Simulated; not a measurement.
# TbIn₇O₁₂ (cell charge +1, with a compensating background) (cell with a defect): what the fields show

```cif
data_structure
_symmetry_space_group_name_H-M 'P 1'
_symmetry_Int_Tables_number 1
_cell_length_a 5.5752
_cell_length_b 5.5752
_cell_length_c 10.3513
_cell_angle_alpha 74.377
_cell_angle_beta 74.377
_cell_angle_gamma 60.000
_cell_volume 264.83
loop_
_atom_site_label
_atom_site_type_symbol
_atom_site_fract_x
_atom_site_fract_y
_atom_site_fract_z
_atom_site_occupancy
Tb1 Tb 0.18035 0.17889 0.46092 1
In1 In 0.68001 0.67857 0.96189 1
In2 In 0.07042 0.06898 0.79073 1
In3 In 0.57429 0.57266 0.27936 1
In4 In 0.32257 0.32109 0.03425 1
In5 In 0.82053 0.81912 0.54017 1
In6 In 0.42870 0.42712 0.71607 1
In7 In 0.93016 0.92865 0.21151 1
O1 O 0.62496 0.32765 0.12376 1
O2 O 0.12589 0.82537 0.62640 1
O3 O 0.32915 0.92262 0.12376 1
O4 O 0.82689 0.42132 0.62641 1
O5 O 0.92412 0.62344 0.12376 1
O6 O 0.42281 0.12439 0.62643 1
O7 O 0.86209 0.17139 0.37399 1
O8 O 0.37628 0.67030 0.87453 1
O9 O 0.59295 0.86050 0.37399 1
O10 O 0.07938 0.37487 0.87453 1
O11 O 0.17306 0.59137 0.37393 1
O12 O 0.67177 0.07791 0.87454 1
```

The SCF solution may not be the lowest one; Hubbard U of 6 eV on Tb f only; spin-polarised.

Level of theory: DFT PBE+U, scalar-relativistic, plane waves, PAW.

Core electrons are frozen (PAW), and the valence fields are smoothed inside the atomic spheres.

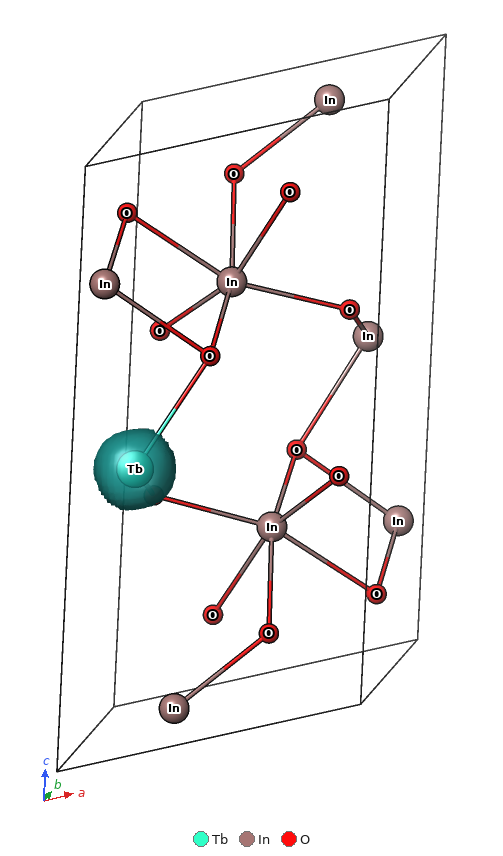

Figure 1. Isosurfaces of the spin density at +0.8 (teal) and −0.8 e/Å³ (pink), seen slightly off an axis. Sticks mark near contacts.

**Where is the spin, and how is it ordered?**

The largest spin moments sit on Tb: +6.0 μB in one cell of 20 atoms, with smaller moments on O (up to +0.09 μB): a single local moment. The cell of the calculation (20 atoms) carries 7.0 μB of net spin moment. Only one sign reaches the isovalue.

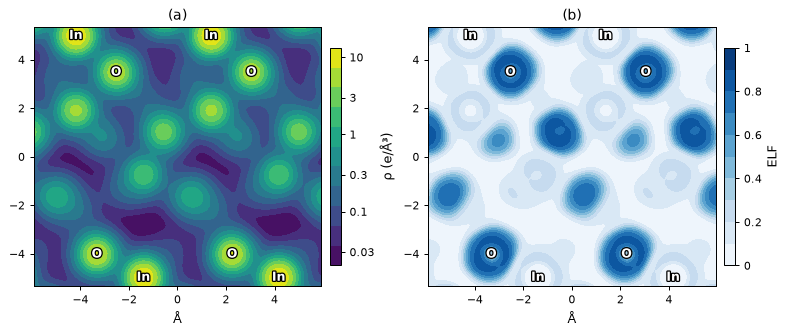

Figure 2. (a) valence electron density; (b) ELF on the (010) plane of the calculation cell.

**What does the map show?**

The plane passes through In and O nuclei. Atoms just off the plane (In, 0.5 Å away and O, 0.5 Å away) can leave unmarked features too. In–O (2.15 Å): the density is about 0.52 e/Å³ at the midpoint; the ELF peaks at about 0.80 in the valence shell of O, 0.6 Å from its nucleus, and is about 0.15 at the midpoint: no localised pair shows between them. In–O (2.26 Å): ρ at the midpoint is about 0.42 e/Å³; the ELF peaks at about 0.85 in the valence shell of O, 0.6 Å from its nucleus, and is about 0.15 at the midpoint (no localised pair shows between them). Between the atoms the lowest density in this plane is 0.02 e/Å³.

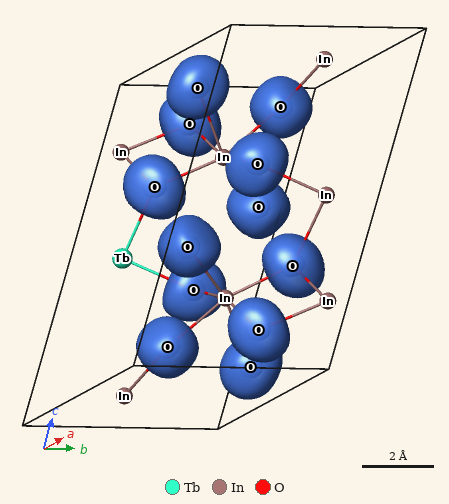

Figure 3. Isosurface of the electron localisation function at 0.65 (blue), seen at an oblique angle. Only the valence region is drawn (cores and ρ < 0.01 e/Å³ removed). Sticks mark near contacts.

**Identify the bonds, lone pairs and shells in this picture.**

At this value the surface marks out twelve regions wrapped around O (the valence shell of each), counted in one cell of 20 atoms. Any copies at cell faces, edges or corners count once. Along the contacts the grid gives the following. In–O (2.14 Å): the ELF peaks at about 0.80 in the valence shell of O, 0.6 Å from its nucleus, and is about 0.15 at the midpoint: no localised pair shows between them. Tb–O (2.22 Å): the ELF peaks at about 0.85 in the valence shell of O, 0.6 Å from its nucleus, and drops to about 0.20 between the two atoms; no shared electron pair shows on this line.

Cost: a run of the PBE+U relaxation behind this (20 atoms in its input) took 8.4 min on 8 threads of Arm Neoverse V1, with a peak memory of 2.9 GiB. Launch command: `dft run input.yaml --threads 8 --pin off --max-ram 14336MiB --backend cpu --events-out ev --progress --plain --runs-dir out`. The host was shared, and the program was a development build.
